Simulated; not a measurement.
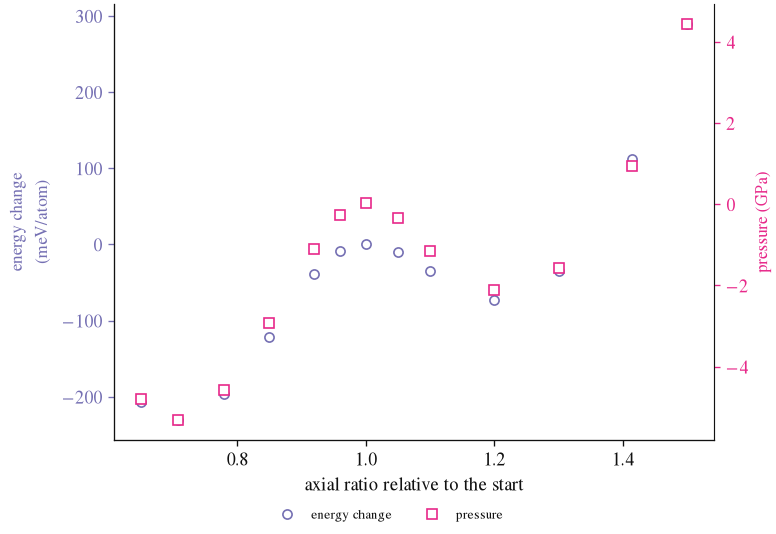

Energy change and pressure against relative axial ratio for Ta, space group Fm-3m (No. 225).

The energy change is −207 meV/atom at relative axial ratio 0.650 and 289 meV/atom at 1.500; the lowest computed point is at relative axial ratio 0.707 (−231 meV/atom); there is a further local minimum at 1.200 (−72 meV/atom); the curve passes over a maximum at 1.000 (0 meV/atom). The pressure goes from −4.796 GPa at relative axial ratio 0.650 to 4.436 GPa at 1.500, not monotonically, with a low of −5.318 GPa at 0.707, and changes sign near 1.37.

Computed with an electronic-structure code: deformation of a crystal at fixed volume, lengths along the axis scaled against those across it, fractional coordinates fixed, by plane-wave density functional theory with PAW datasets, free energies less that of the undisturbed cell, pressure positive in compression; scalar-relativistic. Level: PBE, no spin polarisation.

wave cutoff 420 eV; k mesh 28×28×28; occupations Gaussian; smearing width 0.15 eV; k shift (0, 0, 0) (mesh steps); start relaxed; path tetragonal; axis direction (0, 0, 1) (Cartesian unit vector).

Starting cell:
```
CELL_PARAMETERS angstrom
0.00000 2.11151 2.11151
2.11151 0.00000 2.11151
2.11151 2.11151 0.00000
ATOMIC_POSITIONS crystal
Ta 0.00000 0.00000 0.00000
```

Cost: 13 of the runs behind this (PBE single point) took 4.6 to 19 s of wall time each (median 13 s), on one thread of Intel Xeon Platinum 8488C (Sapphire Rapids). Launch command: `dft run input.yaml --threads 1 --pin off --max-ram 2560MiB --backend cpu --events-out ev --progress --plain --runs-dir out`. The hosts were shared with other jobs. The program was a development build.
